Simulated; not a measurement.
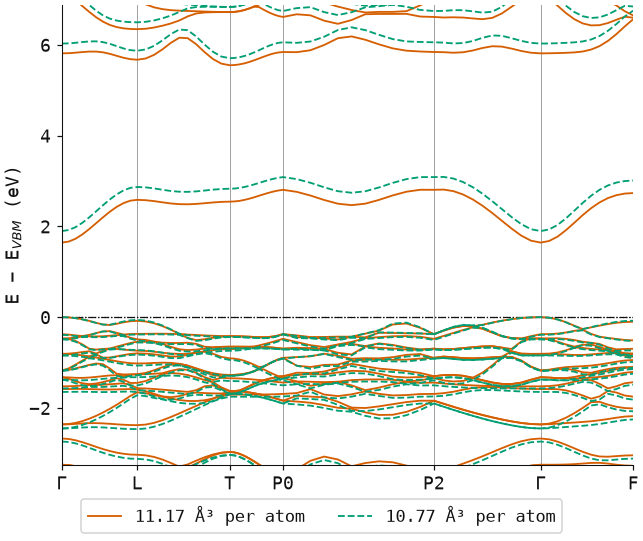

Band structures of KLi₆BiO₆, space group R-3m, 14 atoms in the cell, in two conditions, on a common k axis. Each is counted from its own valence-band top. DFT with PBE, PAW plane waves, no spin polarisation.

> What does the change do to the gap?

At 11.17 Å³ per atom the gap along the path is 1.64 eV, direct; at 10.77 Å³ per atom the gap along the path is 1.90 eV, direct. The change is 0.25 eV from the first to the second.

Spin-orbit coupling is left out, which matters for Bi.

Timing: two timed runs behind this (inputs of 14 atoms) took 2.3 min of wall time each, on one thread of Arm Neoverse V1. The hosts were shared, and the program was a development build.
